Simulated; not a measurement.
# Mo₁₆HS₃₂ (charge +1): single-point calculation (part 2 of 2)

The same run, continued: Mo₁₆HS₃₂ (defect cell, 49 atoms in the cell, total charge +1); DFT PBE, scalar-relativistic, plane waves, PAW, spin-polarised; cutoff 420 eV, 1×1×1 k-mesh, Gaussian smearing of 0.05 eV, collinear spins. The structure derives from a Materials Project entry.

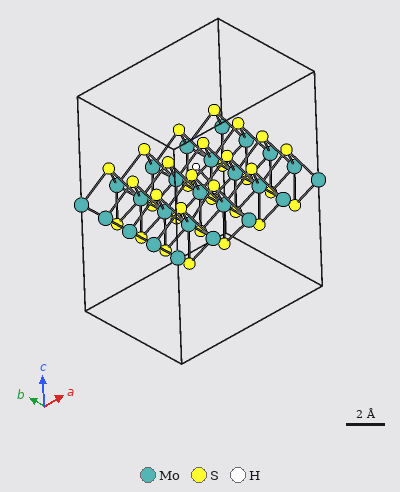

The structure (ball-and-stick view of the cell of the calculation, with the vacuum cut short, seen slightly off an axis). An atom can appear more than once, as a periodic image.

Output, continued
```
--- Forces (eV/Å), atoms counted from 1 ---
  atom   1  Mo    -0.03166175     0.05972993    -0.09211981
  atom   2  Mo     0.01427435    -0.00761934    -0.01163117
  atom   3  Mo    -0.03617265     0.01615637     0.00563222
  atom   4  Mo     0.04733382    -0.02759657    -0.01353662
  atom   5  Mo     0.15760409     0.04670264    -0.01116990
  atom   6  Mo     0.19732730    -0.11492579    -1.11071645
  atom   7  Mo     0.03827200    -0.15893909    -0.01073965
  atom   8  Mo    -0.01973975     0.01347422    -0.00703105
  atom   9  Mo     0.03798728     0.01440360    -0.15955805
  atom  10  Mo     0.00701530    -0.04100732    -0.15945189
  atom  11  Mo    -0.06513681    -0.00476637    -0.09177865
  atom  12  Mo     0.00601427    -0.00375242     0.03154400
  atom  13  Mo    -0.03165066     0.02249436     0.00541295
  atom  14  Mo    -0.14593734    -0.21737914     0.09571751
  atom  15  Mo     0.12099137     0.23387094     0.09639764
  atom  16  Mo    -0.02113783     0.01075618    -0.00724909
  atom  17  S      0.00752966    -0.01265895     0.03274391
  atom  18  S      0.01418052    -0.00027472     0.03287907
  atom  19  S      0.00647462    -0.00372275     0.02888518
  atom  20  S     -0.02033190    -0.01457080     0.04037496
  atom  21  S      0.05960442     0.09765596     0.08592227
  atom  22  S     -0.05461373    -0.10041635     0.08571226
  atom  23  S      0.00233239     0.02482825     0.04045358
  atom  24  S      0.00394223    -0.01007604     0.00660968
  atom  25  S     -0.02106250     0.01205756     0.05437198
  atom  26  S      0.01067569     0.00153665     0.00666083
  atom  27  S      0.01385140     0.01184608     0.02278036
  atom  28  S     -0.00322850    -0.01788415     0.02306894
  atom  29  S      0.05407086    -0.00188434    -0.00861989
  atom  30  S      0.02224920    -0.01227646     0.01262414
  atom  31  S      0.02855708    -0.04617646    -0.00901119
  atom  32  S      0.00140398    -0.00086581     0.01794942
  atom  33  S     -0.00783541    -0.01312676    -0.01519594
  atom  34  S      0.03900761    -0.03897526    -0.01545458
  atom  35  S      0.02960667    -0.04429913    -0.01264397
  atom  36  S     -0.11567405     0.05096474     0.20181216
  atom  37  S     -0.10190587     0.07493471     0.20170725
  atom  38  S     -0.00818479    -0.01861847    -0.03393148
  atom  39  S      0.01216608     0.01626468    -0.03383795
  atom  40  S     -0.02699090     0.01563023    -0.01353874
  atom  41  S     -0.01623710     0.02319864     0.07779940
  atom  42  S      0.00366019    -0.00225914    -0.02142762
  atom  43  S      0.05199259    -0.01252423    -0.01314901
  atom  44  S      0.00788929     0.01308671    -0.01532511
  atom  45  S      0.31113539    -0.18026734     0.34858193
  atom  46  S      0.05290405    -0.00381348    -0.01293157
  atom  47  S     -0.00003905     0.00021858    -0.03340727
  atom  48  S     -0.02807848     0.00228572     0.07770797
  atom  49  H     -0.60442543     0.34857477     0.28006795
  max |Σ_I F_I| component: 3.91e-5 eV/Å
--- Band table (eV) ---
  k-point 0 ↑: bands = ["-61.9093", "-61.7209", "-61.7112", "-61.6719", "-61.6703", "-61.6564", "-61.6505", "-61.6458", "-61.6383", "-61.6362", "-61.6287", "-61.6251", "-61.6157", "-61.6042", "-61.6030", "-61.6028", "-36.1263", "-36.0995", "-35.9939", "-35.9842", "-35.9457", "-35.9216", "-35.9187", "-35.9150", "-35.9087", "-35.9033", "-35.8536", "-35.8480", "-35.8324", "-35.8307", "-35.8062", "-35.8013", "-35.7953", "-35.7923", "-35.7863", "-35.7851", "-35.7797", "-35.7729", "-35.7659", "-35.7616",
      "-35.7584", "-35.7550", "-35.7542", "-35.7477", "-35.7473", "-35.7427", "-35.7360", "-35.7286", "-35.7181", "-35.7156", "-35.7035", "-35.7005", "-35.6984", "-35.6976", "-35.6966", "-35.6959", "-35.6695", "-35.6602", "-35.6548", "-35.6400", "-35.6354", "-35.6338", "-35.5973", "-35.5954", "-15.0893", "-14.6296", "-14.0921", "-14.0796", "-14.0547", "-14.0431", "-14.0157", "-13.8035", "-13.5024", "-13.2817", "-13.2606", "-13.2404", "-13.2194", "-13.1890", "-13.1762", "-13.0988",
      "-13.0691", "-13.0532", "-13.0278", "-13.0273", "-13.0000", "-12.9982", "-12.9933", "-12.9404", "-12.8817", "-12.8425", "-12.8410", "-12.7942", "-12.7860", "-12.7839", "-12.7835", "-12.7719", "-7.7111", "-6.5628", "-6.5498", "-6.5021", "-6.3073", "-5.9630", "-5.9155", "-5.8914", "-5.8863", "-5.8795", "-5.8636", "-5.7969", "-5.7804", "-5.7661", "-5.7615", "-5.7522", "-5.7348", "-5.7169", "-5.7027", "-5.6976", "-5.6835", "-5.6832", "-5.5920", "-5.5737",
      "-5.5616", "-5.3371", "-4.8787", "-4.8368", "-4.7705", "-4.6489", "-4.6064", "-4.5922", "-4.5897", "-4.5764", "-4.5444", "-4.4589", "-4.4263", "-4.3963", "-4.3763", "-4.3749", "-4.3717", "-4.3611", "-4.3584", "-4.3477", "-4.3431", "-4.3204", "-4.1234", "-4.0836", "-4.0288", "-4.0263", "-4.0021", "-3.9882", "-3.9643", "-3.9534", "-3.9502", "-3.8098", "-3.7430", "-3.6992", "-3.6862", "-3.6818", "-3.6809", "-3.4302", "-3.4135", "-3.3529",
      "-3.3279", "-3.3031", "-3.2847", "-3.2770", "-3.2730", "-3.2532", "-2.7148", "-2.6807", "-2.6289", "-2.6255", "-2.5917", "-2.5849", "-2.5765", "-2.5765", "-2.5673", "-2.4827", "-2.4496", "-2.4370", "-2.4180", "-2.3888", "-2.3814", "-2.3294", "-2.3077", "-2.2033", "-2.1280", "-2.0954", "-2.0944", "-2.0867", "-2.0545", "-1.8464", "-1.8051", "-1.7792", "-1.5931", "-1.5410", "-1.5391", "-1.5021", "-1.4998", "-1.4830", "-1.4272", "-1.4193",
      "-1.4134", "-1.4095", "-1.3531", "-1.3173", "-1.3078", "-1.3014", "-1.2933", "-0.8039", "-0.0033", "1.1770", "1.2223", "1.3517", "1.3544", "1.3692", "1.3762", "1.3961", "1.4046", "1.4058", "1.4112", "1.4128", "1.4218", "1.4269", "1.4298", "1.5018", "1.5058", "1.5257", "1.5637", "1.5695", "1.5730", "1.7386", "1.9156", "1.9158", "1.9249", "1.9546", "1.9651", "1.9775", "1.9948", "2.0152", "2.0250", "2.0294",
      "2.0669", "2.0867", "2.0996", "2.1155", "2.1221", "2.1239", "2.1842", "2.1908", "2.2408", "2.2807", "2.3173", "2.3192", "2.3309", "2.3411", "2.8233", "2.9044", "2.9628", "2.9755"]
  k-point 0 ↓: bands = ["-61.9093", "-61.7209", "-61.7112", "-61.6719", "-61.6703", "-61.6564", "-61.6505", "-61.6458", "-61.6383", "-61.6362", "-61.6287", "-61.6251", "-61.6157", "-61.6042", "-61.6030", "-61.6028", "-36.1262", "-36.0995", "-35.9939", "-35.9841", "-35.9457", "-35.9216", "-35.9187", "-35.9150", "-35.9087", "-35.9033", "-35.8536", "-35.8480", "-35.8324", "-35.8307", "-35.8062", "-35.8013", "-35.7953", "-35.7923", "-35.7863", "-35.7851", "-35.7797", "-35.7729", "-35.7659", "-35.7616",
      "-35.7584", "-35.7550", "-35.7542", "-35.7477", "-35.7473", "-35.7427", "-35.7360", "-35.7286", "-35.7181", "-35.7156", "-35.7035", "-35.7005", "-35.6984", "-35.6976", "-35.6966", "-35.6959", "-35.6695", "-35.6602", "-35.6548", "-35.6400", "-35.6354", "-35.6338", "-35.5973", "-35.5954", "-15.0893", "-14.6296", "-14.0921", "-14.0796", "-14.0547", "-14.0431", "-14.0157", "-13.8035", "-13.5024", "-13.2817", "-13.2606", "-13.2404", "-13.2194", "-13.1890", "-13.1762", "-13.0988",
      "-13.0692", "-13.0532", "-13.0278", "-13.0273", "-13.0000", "-12.9982", "-12.9933", "-12.9404", "-12.8817", "-12.8425", "-12.8410", "-12.7942", "-12.7860", "-12.7839", "-12.7835", "-12.7719", "-7.7111", "-6.5628", "-6.5498", "-6.5021", "-6.3073", "-5.9630", "-5.9155", "-5.8914", "-5.8863", "-5.8795", "-5.8636", "-5.7969", "-5.7804", "-5.7661", "-5.7615", "-5.7522", "-5.7348", "-5.7169", "-5.7027", "-5.6976", "-5.6835", "-5.6832", "-5.5920", "-5.5737",
      "-5.5616", "-5.3371", "-4.8787", "-4.8368", "-4.7705", "-4.6489", "-4.6064", "-4.5922", "-4.5897", "-4.5764", "-4.5444", "-4.4589", "-4.4263", "-4.3963", "-4.3763", "-4.3749", "-4.3717", "-4.3611", "-4.3584", "-4.3477", "-4.3431", "-4.3204", "-4.1234", "-4.0836", "-4.0288", "-4.0263", "-4.0021", "-3.9882", "-3.9643", "-3.9534", "-3.9502", "-3.8098", "-3.7430", "-3.6992", "-3.6862", "-3.6818", "-3.6809", "-3.4302", "-3.4135", "-3.3529",
      "-3.3279", "-3.3031", "-3.2847", "-3.2770", "-3.2730", "-3.2532", "-2.7148", "-2.6807", "-2.6289", "-2.6255", "-2.5917", "-2.5850", "-2.5765", "-2.5765", "-2.5673", "-2.4827", "-2.4496", "-2.4370", "-2.4180", "-2.3888", "-2.3814", "-2.3294", "-2.3077", "-2.2033", "-2.1280", "-2.0954", "-2.0944", "-2.0867", "-2.0545", "-1.8464", "-1.8051", "-1.7792", "-1.5931", "-1.5410", "-1.5391", "-1.5021", "-1.4998", "-1.4830", "-1.4272", "-1.4193",
      "-1.4134", "-1.4095", "-1.3531", "-1.3173", "-1.3078", "-1.3014", "-1.2933", "-0.8039", "-0.0033", "1.1770", "1.2223", "1.3517", "1.3544", "1.3692", "1.3762", "1.3961", "1.4046", "1.4058", "1.4112", "1.4128", "1.4218", "1.4269", "1.4298", "1.5018", "1.5058", "1.5257", "1.5637", "1.5695", "1.5730", "1.7386", "1.9156", "1.9158", "1.9249", "1.9546", "1.9651", "1.9775", "1.9948", "2.0152", "2.0250", "2.0294",
      "2.0669", "2.0867", "2.0996", "2.1155", "2.1221", "2.1239", "2.1842", "2.1908", "2.2408", "2.2807", "2.3173", "2.3192", "2.3309", "2.3411", "2.8233", "2.9044", "2.9628", "2.9755"]
--- Löwdin populations: 49 sites ---
  site symbol       q [e]    m [muB]
     0     Mo     13.6548     0.0000
     1     Mo     13.6546     0.0000
     2     Mo     13.6548     0.0000
     3     Mo     13.6554     0.0000
     4     Mo     13.6629    -0.0000
     5     Mo     13.6493     0.0000
     6     Mo     13.6629    -0.0000
     7     Mo     13.6578     0.0000
     8     Mo     13.6568    -0.0000
     9     Mo     13.6567    -0.0000
    10     Mo     13.6549     0.0000
    11     Mo     13.6632     0.0000
    12     Mo     13.6548     0.0000
    13     Mo     13.6764    -0.0000
    14     Mo     13.6764    -0.0000
    15     Mo     13.6578     0.0000
    16      S      6.0429    -0.0000
    17      S      6.0429    -0.0000
    18      S      6.0399    -0.0000
    19      S      6.0455    -0.0000
    20      S      6.0189    -0.0000
    21      S      6.0189    -0.0000
    22      S      6.0455    -0.0000
    23      S      6.0399    -0.0000
    24      S      6.0478     0.0000
    25      S      6.0399    -0.0000
    26      S      6.0359    -0.0000
    27      S      6.0359    -0.0000
    28      S      6.0344     0.0000
    29      S      6.0384    -0.0000
    30      S      6.0343     0.0000
    31      S      6.0431    -0.0000
    32      S      6.0454    -0.0000
    33      S      6.0674    -0.0000
    34      S      6.0541     0.0000
    35      S      6.0456    -0.0000
    36      S      6.0456    -0.0000
    37      S      6.0465    -0.0000
    38      S      6.0465    -0.0000
    39      S      6.0439     0.0000
    40      S      6.0367    -0.0000
    41      S      6.0477    -0.0000
    42      S      6.0676    -0.0000
    43      S      6.0454    -0.0000
    44      S      5.9712     0.0000
    45      S      6.0541     0.0000
    46      S      6.0435    -0.0000
    47      S      6.0367    -0.0000
    48      H      0.8183    -0.0000
  spilling = 0.008005 (of n_electrons = 416.000000)
--- Bader charges: 49 sites ---
  site symbol  charge [e]  shift [e]    m [muB]
     0     Mo      1.2468     0.0020     0.0000
     1     Mo      1.2468     0.0019     0.0000
     2     Mo      1.2477     0.0019     0.0000
     3     Mo      1.2476     0.0019     0.0000
     4     Mo      1.2386     0.0019     0.0000
     5     Mo      1.1991     0.0019     0.0000
     6     Mo      1.2385     0.0019     0.0000
     7     Mo      1.2443     0.0019     0.0000
     8     Mo      1.2446     0.0019     0.0000
     9     Mo      1.2447     0.0019     0.0000
    10     Mo      1.2469     0.0020     0.0000
    11     Mo      1.2390     0.0019     0.0000
    12     Mo      1.2477     0.0019     0.0000
    13     Mo      1.2159     0.0018     0.0000
    14     Mo      1.2159     0.0018     0.0000
    15     Mo      1.2444     0.0019     0.0000
    16      S     -0.5948     0.0010     0.0000
    17      S     -0.5949     0.0010     0.0000
    18      S     -0.5942     0.0010     0.0000
    19      S     -0.5982     0.0010     0.0000
    20      S     -0.5784     0.0010     0.0000
    21      S     -0.5784     0.0010     0.0000
    22      S     -0.5982     0.0010     0.0000
    23      S     -0.5947     0.0010     0.0000
    24      S     -0.5975     0.0010     0.0000
    25      S     -0.5947     0.0010     0.0000
    26      S     -0.5880     0.0010     0.0000
    27      S     -0.5879     0.0010     0.0000
    28      S     -0.5893     0.0010     0.0000
    29      S     -0.6073     0.0010     0.0000
    30      S     -0.5892     0.0010     0.0000
    31      S     -0.5963     0.0010     0.0000
    32      S     -0.5979     0.0010     0.0000
    33      S     -0.6233     0.0010     0.0000
    34      S     -0.6039     0.0010     0.0000
    35      S     -0.6019     0.0010     0.0000
    36      S     -0.6019     0.0010     0.0000
    37      S     -0.5983     0.0010     0.0000
    38      S     -0.5983     0.0010     0.0000
    39      S     -0.5958     0.0010     0.0000
    40      S     -0.5924     0.0010     0.0000
    41      S     -0.6002     0.0010     0.0000
    42      S     -0.6233     0.0010     0.0000
    43      S     -0.5979     0.0010     0.0000
    44      S     -0.4462     0.0051     0.0000
    45      S     -0.6039     0.0010     0.0000
    46      S     -0.5970     0.0010     0.0000
    47      S     -0.5924     0.0010     0.0000
    48      H      0.1479     0.0055     0.0000
  estimated error of the sums over rays = 4.1e-4 e
```

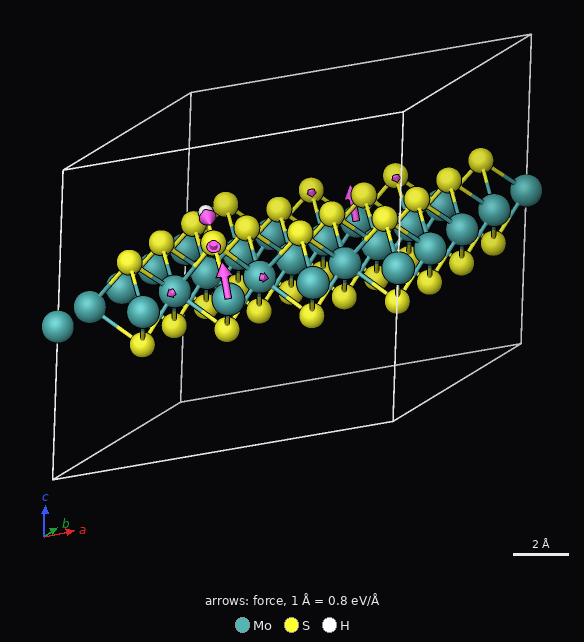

Forces on the atoms as pink arrows (ball-and-stick view of the cell of the calculation, with the vacuum cut short, seen slightly off an axis); the smallest are left out. The largest act on Mo6 (1.13 eV/Å); H49 (0.75 eV/Å); S45 (0.50 eV/Å). Atoms are counted from 1 in the order of the input and aren't labelled in the picture. The geometry is not a stationary point of this energy.

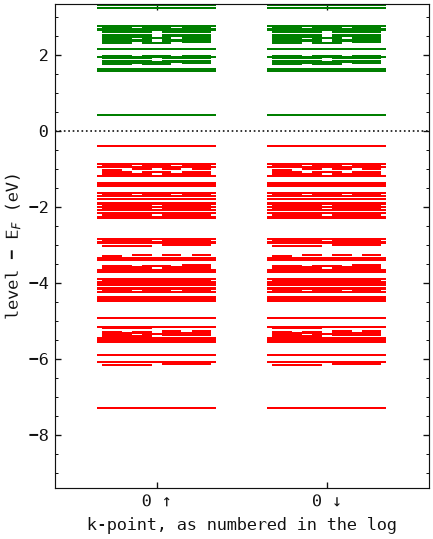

Kohn–Sham levels near the Fermi level (dotted) at the few k-points that the log prints; levels within 0.02 eV of each other stand side by side. Among these points the highest filled and lowest empty levels are 0.80 eV apart, which is the gap on the mesh.

Results in brief

```csv
quantity,value
outcome,converged
electrons treated,416
free energy,−108220.5216 eV
Fermi energy,−0.404 eV
gap on the k-point mesh,0.80 eV
net moment of the cell,0.00 μB
integrated absolute moment,0.00 μB
largest force (length of the vector),1.134 eV/Å
hardware,"4 threads of Arm Neoverse V1, 24 GiB of memory available, shared host"
wall time,5.2 min (CPU time 21 min)
peak memory,3.7 GiB
```

Warnings of the run: starting moments were lost or changed. The cell is charged and computed with a neutralising background, so its energy and pressure depend on the cell and aren't those of a real crystal.
